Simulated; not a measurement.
System: WSeS, space group P3m1 (No. 156).

Input of the run:
```
crystal:
  lattice:
    - [3.1850373676, 0.0, 0.0]
    - [-1.5925186838, 2.7583232724, 0.0]
    - [0.0, 0.0, 21.8815894698]
  atoms:
    - { symbol: W, position: [0.0, 0.0, 0.1583932982] }
    - { symbol: W, position: [0.3333333333, 0.6666666667, 0.4434720499] }
    - { symbol: Se, position: [0.0, 0.0, 0.5206657504] }
    - { symbol: Se, position: [0.0, 0.0, 0.366129632] }
    - { symbol: S, position: [0.3333333333, 0.6666666667, 0.0880839018] }
    - { symbol: S, position: [0.3333333333, 0.6666666667, 0.2288593577] }
basis:
  ecutwfc: 420
kpoints:
  mp_grid: { grid: [12, 12, 2] }
hamiltonian:
  xc: lda
scf:
  occupations: { method: fixed }
output:
  eigenvalues: true
phonons:
  method: dfpt
  dielectric: true
  rigid_motions: translations
  raman: true
  eigenvectors: true
```

Run as:
```bash
dft run input.yaml --threads 2 --pin off --max-ram 6144MiB --backend cpu --events-out ev --progress --plain --runs-dir out
```

Method: harmonic phonon frequencies at the zone centre with atoms at rest in the given cell, without the long-range term of polar modes, the three translations left out, imaginary frequencies are negative; plane waves with PAW datasets, Γ-centred k mesh. Level: LDA, no spin polarisation.

| setting | value |
| --- | --- |
| wave cutoff | 420 eV |
| k mesh | 12×12×2 |
| occupations | fixed |
| pressure | 0 GPa |
| phonon method | linear response |

What does the calculation give for the zone-centre optical phonon frequencies (the three acoustic modes are left out)?

No frequency is imaginary, so the structure is stable to these displacements (zone-boundary modes weren't tested here). The highest mode lies at 431.6 cm⁻¹ (without the field of polar modes). The optical modes lie at 19.0 (×2), 29.5, 177.2 (×2), 252.5 (×2), 252.8, 294.1 (×2), 315.9, 351.5 (×2), 417.6, 431.6 cm⁻¹.

| frequency (cm⁻¹) |
| --- |
| 19.0 |
| 19.0 |
| 29.5 |
| 177.2 |
| 177.2 |
| 252.5 |
| 252.5 |
| 252.8 |
| 294.1 |
| 294.1 |
| 315.9 |
| 351.5 |
| 351.5 |
| 417.6 |
| 431.6 |

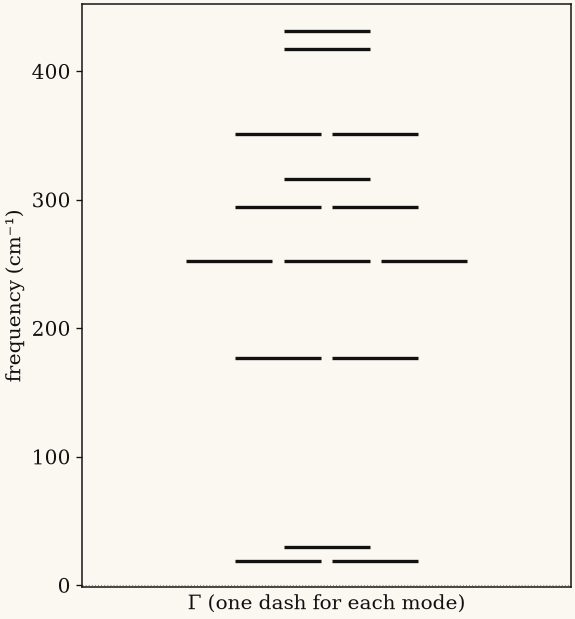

Cost: the LDA phonon run behind this took 19 min on 2 threads of Intel Xeon 6975P-C (Granite Rapids), with a peak memory of 3.1 GiB. The host was shared, so the time is rough. The program was a development build.
